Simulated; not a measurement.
Consider AgPt3.

```
CELL_PARAMETERS angstrom
3.92583 0.00000 0.00000
0.00000 3.92583 0.00000
0.00000 0.00000 3.92583
ATOMIC_POSITIONS crystal
Pt 0.50000 0.50000 0.00000
Pt 0.50000 0.00000 0.50000
Pt 0.00000 0.50000 0.50000
Ag 0.00000 0.00000 0.00000
```

Space group Pm-3m; computed pressure about 8 GPa in this cell.

Computed with Kohn-Sham DFT of a periodic cell, r2SCAN, built-in PAW.

Question: Predict the valence pseudo-density and electron localisation function between the atoms.

Answer: Pt–Pt (2.78 Å): the density is about 0.37 e/Å³ at the midpoint; the ELF is about 0.30 at the midpoint; no shared electron pair shows on this line.
Ag–Pt (2.78 Å): ρ at the midpoint is about 0.31 e/Å³; the ELF is about 0.20 at the midpoint (no shared electron pair shows on this line).

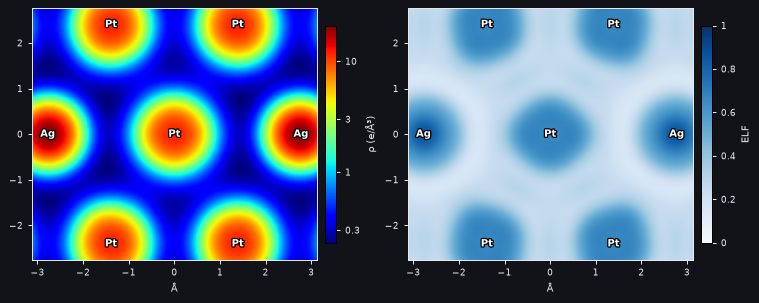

Computed valence pseudo-density and electron localisation function on the (111) plane of the conventional cell, in this order. 

A run of the r2SCAN single point behind this (4 atoms in its input) took 5.4 s (wall time) on 2 threads of Arm Neoverse V1, with a peak memory of 0.48 GiB. The host was shared, and the program was a development build.
